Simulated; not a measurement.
# Geometry relaxation of Cd16SbTe15 (charge +1) (part 2 of 3)

The same run, continued: Cd16SbTe15 (defect cell, 32 atoms in the cell, total charge +1); DFT PBE, scalar-relativistic, plane waves, PAW, no spin polarisation; cutoff 420 eV, 2×2×2 k-mesh, Gaussian smearing of 0.01 eV. The structure derives from a Materials Project entry. It belongs to a series of runs on one base structure; here: Sb on a Te site (a), charge +1, atoms relaxed at the host's cell.

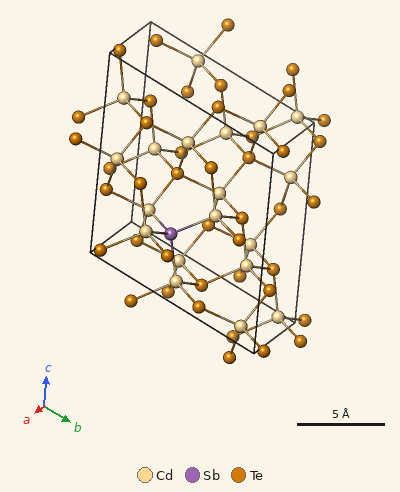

Figure 1. The geometry at step 3 of the log (ball-and-stick view of the cell of the calculation, seen slightly off an axis; bonded neighbours outside the cell are drawn too).

Output, continued
```
  k-point 0: bands = ["-95.4519", "-95.4518", "-95.4443", "-95.4439", "-95.4225", "-95.4224", "-95.4165", "-95.4150", "-95.4143", "-95.4134", ... 135 levels left out ..., "-4.1172", "-4.1054", "-4.0668", "-3.9516", "-3.9460", "-3.9445", "-3.9305", "-3.9280", "-3.9138", "-3.9125", "-3.8743", "-3.8728", "-3.8618", "-3.8569", "-2.4312", "-1.4927", "-1.4886", "-1.4857", "-1.4835", "-1.4795", "-1.4761", "-1.4724", "-1.4714", "-1.4616", "-1.4616", "-1.4578", "-1.4553", "-1.4520", "-1.4474",
      "-1.4464", "-1.4426", "-1.4424", "-1.4392", "-1.4371", "-1.4346", "-1.4285", "-1.4265", "-1.4216", "-1.4166", "-1.4126", "-1.4076", "-1.4011", "-1.3953", "-1.3948", "-1.3821", "-1.3786", "-1.3710", "-1.3589", "-1.3537", "-1.3516", "-1.3457", "-1.3420", "-1.3379", "-1.3374", "-1.3342", "-1.3277", "-1.3245", "-1.3213", "-1.3199", "-1.3180", "-1.3143", "-1.3111", "-1.3104", "-1.3079", "-1.3039", "-1.3038", "-1.3021", "-1.2992", "-1.2959",
      "-1.2939", "-1.2909", "-1.2867", "-1.2855", "-1.2827", "-1.2821", "-1.2771", "-1.2739", "-1.2728", "-1.2672", "-1.2666", "-1.2577", "-1.1671", "-1.1663", "-1.0343", "-1.0223", "-1.0083", "-1.0008", "-0.9955", "-0.9628", "-0.9252", "-0.8998", "-0.8855", "-0.8562", "-0.8523", "-0.4554", "2.4975", "2.5007", "2.6433", "2.6903", "2.8051", "2.8421", "2.8731", "2.8793", "2.9380", "2.9640", "2.9779", "3.0353", "4.0732", "4.1026",
      "4.1377", "4.1454", "4.3624", "4.3941", "4.5566", "4.5842", "4.6468", "4.6572", "4.8355", "4.8403", "4.9016", "4.9383", "5.0021", "5.0573", "5.0689", "5.1166", "5.3388", "5.4000", "5.4159", "5.4351", "5.4804", "5.5120", "5.5708", "5.6145", "5.7430", "5.8005", "5.9271", "5.9667", "6.0004", "6.0225", "6.0450", "6.2494", "6.3437", "6.3608", "8.7797", "8.7909", "8.8883", "8.9375", "9.0101", "9.0534",
      "9.1380", "9.1800", "9.4143", "9.4374", "9.5538", "9.6457", "9.7289", "9.7856", "10.1036", "10.1739", "10.6810", "10.6858", "10.7871", "10.7908", "10.8981", "10.8985", "10.9179", "10.9557", "11.0390", "11.0741", "11.2737", "11.3177", "11.3418", "11.3991", "11.6254", "11.6747", "11.6766", "11.7106", "11.9470", "11.9510", "11.9691", "11.9919", "12.1479", "12.1595", "12.1989", "12.2183", "12.3483", "12.3947", "12.6501", "12.6805",
      "13.0632", "13.0690", "13.0821", "13.1053", "13.1085", "13.1301", "13.1966", "13.2644", "13.2770", "13.3195", "13.4724"]
  k-point 1: bands = ["-95.4519", "-95.4518", "-95.4443", "-95.4439", "-95.4225", "-95.4224", "-95.4165", "-95.4150", "-95.4143", "-95.4134", ... 135 levels left out ..., "-4.0384", "-4.0324", "-4.0278", "-4.0065", "-3.9824", "-3.9508", "-3.9491", "-3.9136", "-3.9022", "-3.8969", "-3.8903", "-3.8721", "-3.8661", "-3.8612", "-2.4311", "-1.5071", "-1.5049", "-1.4801", "-1.4793", "-1.4769", "-1.4763", "-1.4723", "-1.4715", "-1.4677", "-1.4653", "-1.4628", "-1.4592", "-1.4570", "-1.4554",
      "-1.4497", "-1.4438", "-1.4434", "-1.4385", "-1.4345", "-1.4311", "-1.4268", "-1.4255", "-1.4202", "-1.4154", "-1.4145", "-1.4079", "-1.4070", "-1.4040", "-1.3992", "-1.3955", "-1.3659", "-1.3625", "-1.3523", "-1.3512", "-1.3448", "-1.3422", "-1.3396", "-1.3366", "-1.3339", "-1.3278", "-1.3265", "-1.3252", "-1.3214", "-1.3189", "-1.3166", "-1.3151", "-1.3124", "-1.3112", "-1.3047", "-1.3036", "-1.3012", "-1.2975", "-1.2963", "-1.2930",
      "-1.2923", "-1.2910", "-1.2873", "-1.2850", "-1.2840", "-1.2808", "-1.2760", "-1.2698", "-1.2672", "-1.1992", "-1.1840", "-1.1837", "-1.1668", "-1.1604", "-1.1561", "-1.1147", "-1.0241", "-1.0161", "-0.9873", "-0.9402", "-0.9295", "-0.9230", "-0.9007", "-0.8677", "-0.8537", "-0.4684", "2.4994", "2.6669", "2.6730", "2.7765", "2.8011", "2.8139", "2.8456", "2.9062", "2.9557", "3.0782", "3.0919", "3.5082", "3.5655", "3.5663",
      "3.6215", "4.3697", "4.4062", "4.5074", "4.5206", "4.5473", "4.5535", "4.6122", "4.7503", "4.8217", "4.9715", "4.9770", "5.0000", "5.0469", "5.0878", "5.1603", "5.2402", "5.3755", "5.5164", "5.5762", "5.6158", "5.6209", "5.6669", "5.6689", "5.7141", "5.7830", "5.8087", "5.8431", "5.8584", "6.0906", "6.1081", "6.1916", "6.5874", "6.5954", "8.2271", "8.3695", "8.7929", "9.0881", "9.1250", "9.1283",
      "9.1477", "9.2263", "9.5159", "9.5720", "9.7655", "9.8073", "9.8241", "9.8800", "10.1712", "10.2282", "10.8477", "10.8558", "10.9017", "10.9988", "10.9995", "11.0283", "11.0352", "11.0932", "11.1945", "11.1961", "11.2222", "11.2325", "11.2979", "11.3034", "11.3175", "11.5921", "11.6350", "11.8196", "11.8343", "11.8522", "11.8788", "11.9338", "11.9716", "12.0696", "12.0814", "12.1995", "12.3578", "12.3875", "12.3974", "12.4298",
      "12.4864", "12.5050", "12.6724", "13.0798", "13.1131", "13.1163", "13.1309", "13.1632", "13.1854", "13.3078", "13.6297"]
  k-point 2: bands = ["-95.4519", "-95.4518", "-95.4443", "-95.4439", "-95.4225", "-95.4224", "-95.4165", "-95.4150", "-95.4143", "-95.4134", ... 135 levels left out ..., "-4.0712", "-4.0548", "-4.0356", "-3.9963", "-3.9595", "-3.9399", "-3.9351", "-3.9272", "-3.9163", "-3.9093", "-3.8772", "-3.8725", "-3.8605", "-3.8567", "-2.4311", "-1.5016", "-1.4975", "-1.4844", "-1.4816", "-1.4754", "-1.4737", "-1.4707", "-1.4682", "-1.4654", "-1.4641", "-1.4594", "-1.4570", "-1.4534", "-1.4493",
      "-1.4456", "-1.4440", "-1.4417", "-1.4380", "-1.4367", "-1.4333", "-1.4310", "-1.4294", "-1.4261", "-1.4226", "-1.4144", "-1.4088", "-1.4057", "-1.4004", "-1.3972", "-1.3930", "-1.3655", "-1.3594", "-1.3565", "-1.3489", "-1.3451", "-1.3443", "-1.3411", "-1.3373", "-1.3348", "-1.3302", "-1.3276", "-1.3256", "-1.3239", "-1.3191", "-1.3179", "-1.3163", "-1.3149", "-1.3122", "-1.3092", "-1.3039", "-1.3002", "-1.2991", "-1.2958", "-1.2937",
      "-1.2917", "-1.2890", "-1.2866", "-1.2852", "-1.2844", "-1.2806", "-1.2761", "-1.2692", "-1.2667", "-1.2516", "-1.2330", "-1.1928", "-1.1670", "-1.1653", "-1.1205", "-1.0629", "-1.0471", "-1.0045", "-0.9891", "-0.9665", "-0.9433", "-0.8959", "-0.8825", "-0.8400", "-0.8354", "-0.4538", "2.6012", "2.6215", "2.6285", "2.6668", "2.6784", "2.7131", "2.8533", "2.8742", "3.0004", "3.0201", "3.1025", "3.4464", "3.6516", "3.8415",
      "3.8573", "4.1150", "4.1614", "4.1852", "4.5794", "4.6965", "4.7081", "4.7708", "4.9411", "5.0165", "5.0612", "5.0981", "5.1922", "5.2139", "5.2374", "5.2559", "5.3481", "5.4137", "5.4232", "5.4659", "5.4666", "5.4918", "5.5103", "5.5474", "5.6123", "5.6407", "5.6757", "5.7927", "5.8934", "5.9323", "6.0865", "6.1442", "6.4444", "6.5258", "8.4459", "9.1212", "9.1589", "9.1800", "9.2020", "9.2838",
      "9.2881", "9.2988", "9.3321", "9.3464", "9.4082", "9.4811", "9.5296", "9.7547", "9.9892", "10.1557", "10.3801", "10.7374", "10.7649", "10.7838", "10.8135", "10.8658", "10.8781", "10.9126", "10.9280", "10.9839", "11.1694", "11.1940", "11.4556", "11.6274", "11.6880", "11.7103", "11.7306", "11.7934", "12.0093", "12.0283", "12.0557", "12.1121", "12.1598", "12.2342", "12.2572", "12.2857", "12.3064", "12.5267", "12.5589", "12.7673",
      "12.8051", "12.9384", "13.1495", "13.1618", "13.1910", "13.2138", "13.2471", "13.2683", "13.3015", "13.3530", "13.4498"]
  k-point 3: bands = ["-95.4519", "-95.4518", "-95.4443", "-95.4439", "-95.4225", "-95.4224", "-95.4165", "-95.4150", "-95.4143", "-95.4134", ... 135 levels left out ..., "-4.0708", "-4.0548", "-4.0356", "-3.9967", "-3.9598", "-3.9399", "-3.9351", "-3.9269", "-3.9164", "-3.9092", "-3.8772", "-3.8725", "-3.8608", "-3.8564", "-2.4311", "-1.5017", "-1.4977", "-1.4842", "-1.4815", "-1.4753", "-1.4735", "-1.4706", "-1.4684", "-1.4654", "-1.4641", "-1.4596", "-1.4570", "-1.4533", "-1.4492",
      "-1.4456", "-1.4440", "-1.4416", "-1.4382", "-1.4368", "-1.4335", "-1.4310", "-1.4294", "-1.4261", "-1.4226", "-1.4144", "-1.4088", "-1.4057", "-1.4003", "-1.3973", "-1.3929", "-1.3654", "-1.3595", "-1.3565", "-1.3491", "-1.3450", "-1.3443", "-1.3411", "-1.3372", "-1.3348", "-1.3301", "-1.3276", "-1.3256", "-1.3241", "-1.3190", "-1.3178", "-1.3163", "-1.3149", "-1.3122", "-1.3092", "-1.3039", "-1.3002", "-1.2991", "-1.2958", "-1.2937",
      "-1.2917", "-1.2890", "-1.2866", "-1.2853", "-1.2844", "-1.2805", "-1.2761", "-1.2692", "-1.2667", "-1.2516", "-1.2330", "-1.1927", "-1.1670", "-1.1653", "-1.1205", "-1.0629", "-1.0471", "-1.0047", "-0.9890", "-0.9666", "-0.9433", "-0.8960", "-0.8824", "-0.8401", "-0.8354", "-0.4537", "2.6008", "2.6211", "2.6287", "2.6672", "2.6785", "2.7134", "2.8536", "2.8740", "3.0012", "3.0194", "3.1022", "3.4464", "3.6517", "3.8413",
      "3.8575", "4.1153", "4.1613", "4.1848", "4.5796", "4.6970", "4.7086", "4.7698", "4.9410", "5.0163", "5.0610", "5.0983", "5.1923", "5.2133", "5.2376", "5.2562", "5.3476", "5.4139", "5.4230", "5.4662", "5.4666", "5.4922", "5.5105", "5.5466", "5.6120", "5.6410", "5.6747", "5.7932", "5.8938", "5.9332", "6.0866", "6.1442", "6.4445", "6.5251", "8.4461", "9.1216", "9.1581", "9.1799", "9.2024", "9.2845",
      "9.2882", "9.2987", "9.3323", "9.3454", "9.4077", "9.4807", "9.5306", "9.7549", "9.9893", "10.1555", "10.3803", "10.7376", "10.7639", "10.7839", "10.8129", "10.8669", "10.8764", "10.9135", "10.9279", "10.9828", "11.1699", "11.1941", "11.4558", "11.6281", "11.6880", "11.7114", "11.7308", "11.7917", "12.0088", "12.0295", "12.0552", "12.1125", "12.1603", "12.2342", "12.2570", "12.2856", "12.3070", "12.5267", "12.5587", "12.7678",
      "12.8047", "12.9383", "13.1491", "13.1628", "13.1916", "13.2136", "13.2479", "13.2677", "13.3000", "13.3543", "13.4495"]
```

Cost: the PBE relaxation behind this (32 atoms in its input) took 5.5 min (wall time) on 4 threads of Intel Xeon at 2.5 GHz (Skylake/Cascade Lake), with a peak memory of 6.7 GiB. Launch command: `dft run input.yaml --threads 4 --pin off --max-ram 10240MiB --backend cpu --events-out ev --progress --plain --runs-dir out`. The machine was shared, and the program was a development build.
